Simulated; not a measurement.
# HfTe2 (P-3m1): settings compared

The runs below take HfTe2 through band structure, single point, equation of state, with LDA, PBE+D4.

Everything below comes from runs of the program. Logs are shortened: lines on timing, memory, paths and dates and some standing lists are left out, and cuts for length are marked.

**1. The crystal as given**

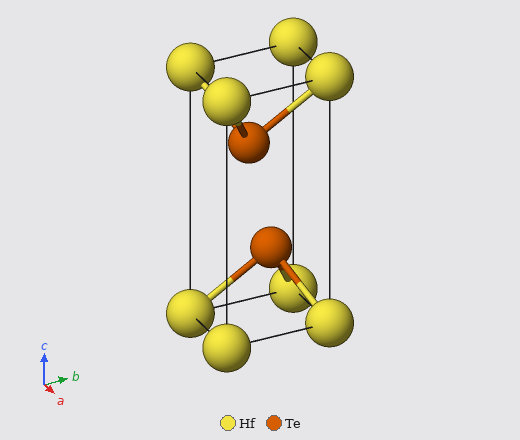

The structure, seen slightly off an axis (hafnium yellow, tellurium orange).

The cell is a database's computed one.

**2. Band structure, LDA**

Input file input.yaml:

```yaml
crystal:
  lattice:
    - [3.9924001523, 0.0, 0.0]
    - [-1.9962000762, 3.457519954, 0.0]
    - [0.0, 0.0, 7.03236271]
  atoms:
    - { symbol: Hf, position: [0.0, 0.0, 0.0] }
    - { symbol: Te, position: [0.6666666667, 0.3333333333, 0.75269935] }
    - { symbol: Te, position: [0.3333333333, 0.6666666667, 0.24730065] }
hamiltonian:
  xc: lda
  pseudopotentials: { kind: paw }
kpoints:
  mp_grid: { grid: [8, 8, 4] }
  band_path:
    path:
      - [[0.0, 0.0, 0.0], [0.5, 0.0, 0.0], [0.3333333333, 0.3333333333, 0.0], [0.0, 0.0, 0.0], [0.0, 0.0, 0.5], [0.5, 0.0, 0.5], [0.3333333333, 0.3333333333, 0.5], [0.0, 0.0, 0.5]]
      - [[0.5, 0.0, 0.5], [0.5, 0.0, 0.0]]
      - [[0.3333333333, 0.3333333333, 0.0], [0.3333333333, 0.3333333333, 0.5]]
    npoints: 14
scf:
  occupations: { method: fermi_dirac, width: 0.05 }
  n_extra_bands: 7
output:
  forces: true
  stress: true
  eigenvalues: true
  fatbands: true
```

Potentials or basis: built-in PAW.

Started as:

```sh
$ dft run input.yaml --threads 2 --pin off --max-ram 5120MiB --backend cpu --events-out ev --progress --plain --runs-dir out
```

The log of the run:

```text
Warning: RAYON_NUM_THREADS=2 ignored (pool sized by the plan → 2); use --threads N
scf.n_extra_bands = 7 over 29 filled bands (N_el = 58.0): the run solves 36 bands
Engine: dft, aarch64-unknown-linux-gnu
Pseudopotentials: kind: paw
Pseudopotential: Hf, paw, valence charge 26, recommended cutoff 420 eV (normal), Hf.paw
Pseudopotential: Te, paw, valence charge 16, recommended cutoff 420 eV (normal), Te.paw
Functional definition: SPW92
  exchange = slater_x
  correlation = pw_c
Crystal: 3 atoms, lattice volume = 97.073 Å³
Basis set: ecut = 420 eV, 1943 PW (Γ)
Bands: 36, of which v1, the nominal top of the filled ones, is band 29 counted from 1 (28 counted from 0)
Symmetry: 12 space group operations
Space group: P-3m1 (ITA 164), of the structure as read, at distance tolerance 4.6e-5 Å
k-points: 35 of 256
Non-local potential: Hf, projectors of the file, l = 0: 3, l = 1: 2, l = 2: 2, l = 3: 3
Non-local potential: Te, projectors of the file, l = 0: 2, l = 1: 2, l = 2: 2, l = 3: 2
PAW form: soft (Blöchl's): semilocal exchange-correlation on the pseudo side does not see the compensation charge
PAW frozen core: Hf, regenerated for the run's functional, and the local potential with it (the file was generated under x = pbe(κ = 0.804, μ = 0.2195149727645171), c = pbe(β = 0.06672455060314922))
PAW frozen core: Te, regenerated for the run's functional, and the local potential with it (the file was generated under x = pbe(κ = 0.804, μ = 0.2195149727645171), c = pbe(β = 0.06672455060314922))
PAW one-centre angular grid: Hf, 590 points (default); XC on 64 Gauss nodes
PAW one-centre angular grid: Te, 590 points (default); XC on 64 Gauss nodes
Initial density: superposition of atomic densities (neutral atoms: chi_scale 0, normalization atom), corrected by the library's trained network
Initial wavefunctions: pseudopotential atomic-orbital guess
Functional: x = slater, c = lda
SCF iter   1: F=—  HF=-29133.554467 eV  |F-HF|=—  |Δ(HF+E_count)|=         —  Δρ=4.59e-3  dr2=1.87e-2  ethr=1.77e-3  ⟨swp⟩=6.3  Hψ=4985  notcnv=0  defer=1
preconditioner: auto → LDOS  [insulator: Δε(μ)=0.121 eV  Ē_g=11.852 eV  σ=0.050 eV  W_gap=0.52  n_scr=22 (ndim 8)  ℏωp=20.6 eV  f_vac=0.110  D(μ)=0.85/eV (n_scr^D=2)  ε∞_Penn≈4.0  β→1.0]
SCF iter   2: F=—  HF=-29133.553678 eV  |F-HF|=—  |Δ(HF+E_count)|=   7.90e-4  Δρ=2.22e-3  dr2=1.34e-2  ethr=3.22e-5  ⟨swp⟩=2.7  Hψ=2752  notcnv=0  defer=52
SCF iter   3: F=—  HF=-29133.550539 eV  |F-HF|=—  |Δ(HF+E_count)|=   3.14e-3  Δρ=8.97e-4  dr2=2.96e-3  ethr=2.32e-5  ⟨swp⟩=2.0  Hψ=2377  notcnv=0  defer=52
SCF iter   4: F=—  HF=-29133.549977 eV  |F-HF|=—  |Δ(HF+E_count)|=   5.62e-4  Δρ=2.77e-4  dr2=1.59e-4  ethr=5.10e-6  ⟨swp⟩=2.0  Hψ=1648  notcnv=0  defer=52
SCF iter   5: F=—  HF=-29133.549933 eV  |F-HF|=—  |Δ(HF+E_count)|=   4.38e-5  Δρ=5.45e-5  dr2=4.38e-6  ethr=2.74e-7  ⟨swp⟩=2.0  Hψ=2183  notcnv=0  defer=52
SCF iter   6: F=—  HF=-29133.549933 eV  |F-HF|=—  |Δ(HF+E_count)|=   1.45e-7  Δρ=1.62e-5  dr2=1.88e-7  ethr=7.56e-9  ⟨swp⟩=2.0  Hψ=2152  notcnv=0  defer=52
SCF iter   7: F=-29133.549933 eV  HF=-29133.549933 eV  |F-HF|=3.98e-8  |Δ(HF+E_count)|=   4.09e-9  Δρ=4.56e-6  dr2=2.76e-8  ethr=1.72e-10  ⟨swp⟩=9.4  Hψ=5370  notcnv=0
SCF 1 converged in 7 iterations: F = -29133.549933 eV  dr2 = 2.76e-8
NSCF: frozen V_eff on 129 k-points
SCF converged after 7 iterations
Free energy (F): -29133.549933 eV
Harris-Foulkes:  -29133.549933 eV  (|F-HF|=3.98e-8)
Internal energy: -29133.543590 eV  (E = F + TS)
E sigma→0 (E₀):  -29133.546761 eV
Entropy (-TS):   -0.006343 eV (-2.114 meV/atom)
Fermi energy:    9.828408 eV
--- Per-component energies (eV) ---
  E_band       = -724.276114
  E_kinetic    = 783.826868
  E_local      = -10715.738938  (includes V_loc(G=0)·N_el)
  E_nonlocal   = -1842.145666
  E_hartree    = 5436.165918
  E_xc         = -543.750766
  E_vxc        = -474.447775  (∫ρ·V_xc dr)
  E_paw        = -15704.986940  (= ΣΔE_a)
  E_vpaw       = 651.903493  (= ΣTr[D̂ρ^β])
  E_aug_tail   = -0.000381  (compensation charges beyond the density's cutoff)
  E_ewald      = -6550.728250
  E_core_change = 3.814565  (= ΣΔE_core)
  E_smearing   = -0.006343  (= −TS)
  E_closure    = 0.000000  (closes the sum)
  Σ components = -29133.549933   (vs F -29133.549933, Δ=0.00e0)
--- Forces (eV/Å), atoms counted from 1 ---
  atom   1  Hf     0.00000000    -0.00000000     0.00000000
  atom   2  Te     0.00000000     0.00000000     0.21548350
  atom   3  Te     0.00000000    -0.00000000    -0.21548350
  max |Σ_I F_I| component: 5.55e-17 eV/Å
--- Stress (GPa, compression-positive) ---
       -4.062088      -0.000000      -0.000000
       -0.000000      -4.062088       0.000000
       -0.000000       0.000000      -2.951165
  P = ⅓ Tr σ = -3.6918 GPa (-36.918 kbar)
--- Band table (eV; the first three rows and the last of 35) ---
  k-point 0: bands = ["-53.0487", "-26.4245", "-26.4245", "-26.4209", "-26.4209", "-26.4034", "-26.4034", "-26.4023", "-26.4023", "-26.3936", "-26.3927", "-21.6619", "-21.6537", "-21.6537", "-3.0983", "-3.0774", "-3.0750", "-3.0626", "-3.0626", "-3.0566", "-3.0566", "-2.2521", "-0.9735", "4.9153", "7.6761", "7.6761", "9.6602", "10.1818", "10.1818", "10.6535", "10.6819", "10.6819", "13.7844", "13.8244", "13.8244", "14.2344"]
  k-point 1: bands = ["-53.0487", "-26.4247", "-26.4247", "-26.4207", "-26.4207", "-26.4033", "-26.4033", "-26.4023", "-26.4023", "-26.3935", "-26.3928", "-21.6619", "-21.6537", "-21.6537", "-3.0985", "-3.0778", "-3.0750", "-3.0626", "-3.0626", "-3.0566", "-3.0566", "-2.1710", "-1.1169", "5.3172", "7.6932", "7.6932", "8.6127", "10.1148", "10.1148", "10.6753", "10.6753", "11.0005", "13.9791", "13.9791", "14.3101", "14.6869"]
  k-point 2: bands = ["-53.0487", "-26.4249", "-26.4249", "-26.4205", "-26.4205", "-26.4032", "-26.4032", "-26.4024", "-26.4024", "-26.3932", "-26.3931", "-21.6619", "-21.6537", "-21.6537", "-3.0987", "-3.0781", "-3.0750", "-3.0626", "-3.0626", "-3.0566", "-3.0566", "-2.0653", "-1.2816", "5.9258", "7.6447", "7.7108", "7.7108", "10.0500", "10.0500", "10.6684", "10.6684", "11.1172", "14.1442", "14.1442", "14.4596", "15.7635"]
  k-point 34: bands = ["-53.0472", "-26.4242", "-26.4207", "-26.4195", "-26.4187", "-26.4041", "-26.4040", "-26.4028", "-26.4023", "-26.3905", "-26.3903", "-21.7092", "-21.6900", "-21.6391", "-3.0893", "-3.0847", "-3.0667", "-3.0651", "-3.0640", "-3.0598", "-3.0569", "-0.7640", "-0.6588", "5.4224", "6.0946", "6.5183", "7.2081", "7.7793", "8.0248", "10.9738", "11.7152", "11.8396", "13.5585", "14.4527", "15.2168", "15.3411"]
```

Wall time 11 s (2 threads of Arm Neoverse V2, shared host); peak memory 0.46 GiB.

What came out:

| Item | Value |
| --- | --- |
| Free energy | -29133.5499 eV |
| Pressure | -3.7 GPa |
| Largest force | 0.215 eV/Å |
| Band gap on the k mesh | none (metal or under the smearing width) |

Forces on the atoms (eV/Å):
```
Hf   0.000  0.000  0.000
Te   0.000  0.000  0.215
Te   0.000  0.000 -0.215
```

Levels at the corners of the path, in eV from the Fermi level:
| point | band 27 | band 28 | band 29 | band 30 | band 31 | band 32 |
| --- | --- | --- | --- | --- | --- | --- |
| Γ | -0.17 | 0.35 | 0.35 | 0.83 | 0.85 | 0.85 |
| M | -2.28 | -2.16 | -1.21 | 0.11 | 2.27 | 2.27 |
| K | -2.30 | -2.30 | -2.22 | 1.34 | 2.27 | 2.27 |
| Γ | -0.17 | 0.35 | 0.35 | 0.83 | 0.85 | 0.85 |
| A | -2.12 | 0.22 | 0.22 | 0.84 | 0.84 | 1.29 |
| L | -2.29 | -1.27 | -0.98 | -0.08 | 2.27 | 2.28 |
| H | -2.67 | -1.96 | -1.96 | 1.43 | 1.79 | 1.79 |
| A | -2.12 | 0.22 | 0.22 | 0.84 | 0.84 | 1.29 |
| L | -2.29 | -1.27 | -0.98 | -0.08 | 2.27 | 2.28 |
| M | -2.28 | -2.16 | -1.21 | 0.11 | 2.27 | 2.27 |
| K | -2.30 | -2.30 | -2.22 | 1.34 | 2.27 | 2.27 |
| H | -2.67 | -1.96 | -1.96 | 1.43 | 1.79 | 1.79 |

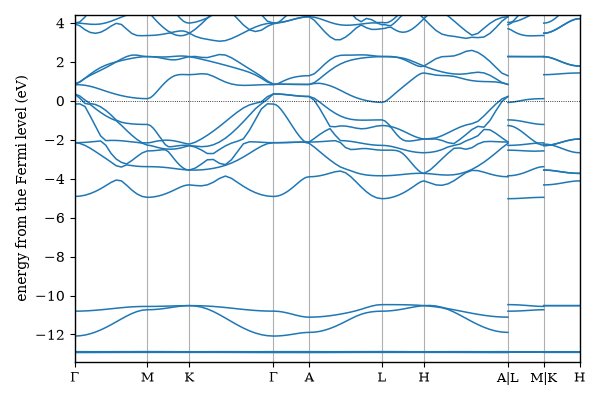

Bands along the path. Deeper bands lie below the picture.

Caveat: spin-orbit coupling is left out, which moves the levels of the heavy elements.

**3. Single point, PBE+D4, 30.42 Å³/atom (volume scaled by 0.94)**

Input file input.yaml:

```yaml
crystal:
  lattice:
    - [3.9108997296, 0.0, 0.0]
    - [-1.9554498649, 3.3869385175, 0.0]
    - [0.0, 0.0, 6.8888048222]
  atoms:
    - { symbol: Hf, position: [0.0, 0.0, 0.0] }
    - { symbol: Te, position: [0.6666666667, 0.3333333333, 0.75269935] }
    - { symbol: Te, position: [0.3333333333, 0.6666666667, 0.24730065] }
hamiltonian:
  xc: pbe
  pseudopotentials: { kind: paw }
  dispersion: d4
kpoints:
  mp_grid: { grid: [8, 8, 4] }
scf:
  occupations: { method: fermi_dirac, width: 0.05 }
output:
  forces: true
  stress: true
  eigenvalues: true
```

Potentials or basis: built-in PAW.

Started as:

```sh
$ dft run input.yaml --threads 2 --pin off --max-ram 5120MiB --backend cpu --events-out ev --progress --plain --runs-dir out
```

Wall time 2.6 s (2 threads of Arm Neoverse V2, shared host); peak memory 0.41 GiB.

The run converged. Its results:

* Free energy: -29684.8000 eV
* Pressure: 3.0 GPa
* Largest force: 0.922 eV/Å
* Band gap on the k mesh: none (metal or under the smearing width)

**4. Single point, PBE+D4, 31.06 Å³/atom (volume scaled by 0.96)**

Changes to input.yaml since step 3:

```diff
@@ -2,5 +2,5 @@
   lattice:
-    - [3.9108997296, 0.0, 0.0]
-    - [-1.9554498649, 3.3869385175, 0.0]
-    - [0.0, 0.0, 6.8888048222]
+    - [3.9384421845, 0.0, 0.0]
+    - [-1.9692210923, 3.4107909831, 0.0]
+    - [0.0, 0.0, 6.9373191306]
   atoms:
@@ -21 +21,5 @@
   eigenvalues: true
+  write_density: true
+  write_potential: true
+  elf: true
+  volumetric_format: npy
```

Started as:

```sh
$ dft run input.yaml --threads 2 --pin off --max-ram 5120MiB --backend cpu --events-out ev --progress --plain --runs-dir out
```

Wall time 3.6 s (2 threads of Arm Neoverse V2, shared host); peak memory 0.41 GiB.

It converged, with:

| Item | Value |
| --- | --- |
| Free energy | -29684.8267 eV |
| Pressure | 1.5 GPa |
| Largest force | 0.672 eV/Å |
| Band gap on the k mesh | none (metal or under the smearing width) |

**5. Single point, PBE+D4, 31.71 Å³/atom (volume scaled by 0.98)**

Changes to input.yaml since step 4:

```diff
@@ -2,5 +2,5 @@
   lattice:
-    - [3.9384421845, 0.0, 0.0]
-    - [-1.9692210923, 3.4107909831, 0.0]
-    - [0.0, 0.0, 6.9373191306]
+    - [3.965604713, 0.0, 0.0]
+    - [-1.9828023566, 3.4343144229, 0.0]
+    - [0.0, 0.0, 6.9851642227]
   atoms:
@@ -21,5 +21 @@
   eigenvalues: true
-  write_density: true
-  write_potential: true
-  elf: true
-  volumetric_format: npy
```

Started as:

```sh
$ dft run input.yaml --threads 2 --pin off --max-ram 5120MiB --backend cpu --events-out ev --progress --plain --runs-dir out
```

Wall time 3 s (2 threads of Arm Neoverse V2, shared host); peak memory 0.41 GiB.

The run converged. Its results:

```yaml
Free_energy: -29684.8362 eV
Pressure: 0.1 GPa
Largest_force: 0.439 eV/Å
Band_gap_on_the_k_mesh: none (metal or under the smearing width)
```

**6. Single point, PBE+D4, 32.36 Å³/atom**

Changes to input.yaml since step 5:

```diff
@@ -2,5 +2,5 @@
   lattice:
-    - [3.965604713, 0.0, 0.0]
-    - [-1.9828023566, 3.4343144229, 0.0]
-    - [0.0, 0.0, 6.9851642227]
+    - [3.9924001523, 0.0, 0.0]
+    - [-1.9962000762, 3.457519954, 0.0]
+    - [0.0, 0.0, 7.03236271]
   atoms:
```

Potentials or basis: built-in PAW.

Started as:

```sh
$ dft run input.yaml --threads 2 --pin off --max-ram 5120MiB --backend cpu --events-out ev --progress --plain --runs-dir out
```

It took 2.8 s on 2 threads of Arm Neoverse V2, shared host; peak memory 0.41 GiB.

It converged, with:

| Item | Value |
| --- | --- |
| Free energy | -29684.8303 eV |
| Pressure | -1.1 GPa |
| Largest force | 0.222 eV/Å |
| Band gap on the k mesh | none (metal or under the smearing width) |

**7. Single point, PBE+D4, 33.00 Å³/atom (volume scaled by 1.02)**

Changes to input.yaml since step 6:

```diff
@@ -2,5 +2,5 @@
   lattice:
-    - [3.9924001523, 0.0, 0.0]
-    - [-1.9962000762, 3.457519954, 0.0]
-    - [0.0, 0.0, 7.03236271]
+    - [4.018840659, 0.0, 0.0]
+    - [-2.0094203295, 3.4804181045, 0.0]
+    - [0.0, 0.0, 7.0789360057]
   atoms:
```

Started as:

```sh
$ dft run input.yaml --threads 2 --pin off --max-ram 5120MiB --backend cpu --events-out ev --progress --plain --runs-dir out
```

It took 2.9 s on 2 threads of Arm Neoverse V2, shared host; peak memory 0.41 GiB.

The run converged. Its results:

| Quantity | Value |
| --- | --- |
| Free energy | -29684.8103 eV |
| Pressure | -2.2 GPa |
| Largest force | 0.019 eV/Å |
| Band gap on the k mesh | none (metal or under the smearing width) |

**8. Single point, PBE+D4, 33.65 Å³/atom (volume scaled by 1.04)**

Changes to input.yaml since step 7:

```diff
@@ -2,5 +2,5 @@
   lattice:
-    - [4.018840659, 0.0, 0.0]
-    - [-2.0094203295, 3.4804181045, 0.0]
-    - [0.0, 0.0, 7.0789360057]
+    - [4.0449377581, 0.0, 0.0]
+    - [-2.0224688791, 3.5030188553, 0.0]
+    - [0.0, 0.0, 7.1249044107]
   atoms:
```

Started as:

```sh
$ dft run input.yaml --threads 2 --pin off --max-ram 5120MiB --backend cpu --events-out ev --progress --plain --runs-dir out
```

Wall time 2.9 s (2 threads of Arm Neoverse V2, shared host); peak memory 0.42 GiB.

The run converged. Its results:

```yaml
Free_energy: -29684.7777 eV
Pressure: -3.2 GPa
Largest_force: 0.170 eV/Å
Band_gap_on_the_k_mesh: none (metal or under the smearing width)
```

**9. Single point, PBE+D4, 34.30 Å³/atom (volume scaled by 1.06)**

Changes to input.yaml since step 8:

```diff
@@ -2,5 +2,5 @@
   lattice:
-    - [4.0449377581, 0.0, 0.0]
-    - [-2.0224688791, 3.5030188553, 0.0]
-    - [0.0, 0.0, 7.1249044107]
+    - [4.0707023875, 0.0, 0.0]
+    - [-2.0353511938, 3.5253316789, 0.0]
+    - [0.0, 0.0, 7.170287191]
   atoms:
```

Potentials or basis: built-in PAW.

Started as:

```sh
$ dft run input.yaml --threads 2 --pin off --max-ram 5120MiB --backend cpu --events-out ev --progress --plain --runs-dir out
```

Run time: 3.1 s. Hardware: 2 threads of Arm Neoverse V2, shared host; peak memory 0.42 GiB.

The run converged. Its results:

| Property | Result |
| --- | --- |
| Free energy | -29684.7338 eV |
| Pressure | -4.1 GPa |
| Largest force | 0.348 eV/Å |
| Band gap on the k mesh | none (metal or under the smearing width) |

**10. Equation of state, PBE+D4**

No new run: the results of the series are fitted here.

Results:

```
Equilibrium volume                        : 31.77 Å³/atom
Bulk modulus at fixed shape and positions : 62 GPa
Pressure derivative of the bulk modulus   : 4.1
```

Energy against volume, from the lowest point:
```csv
volume (Å³/atom),energy (meV/atom)
30.416,12.06
31.063,3.18
31.711,0.00
32.358,1.99
33.005,8.65
33.652,19.52
34.299,34.16
```

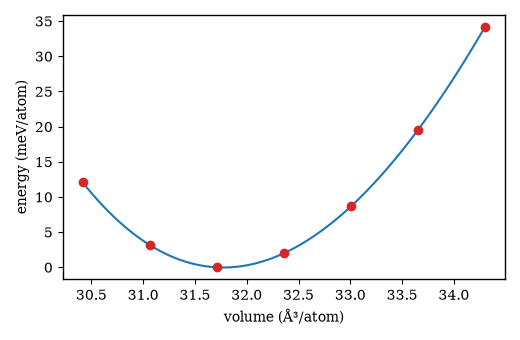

Energy against volume with the fitted curve.

Caveat: the cell was scaled at fixed shape and fractional positions, which overstates the stiffness of a crystal with free parameters, most of all of layers and chains. The run has no spin-orbit coupling, so splittings on Hf, Te are missing.
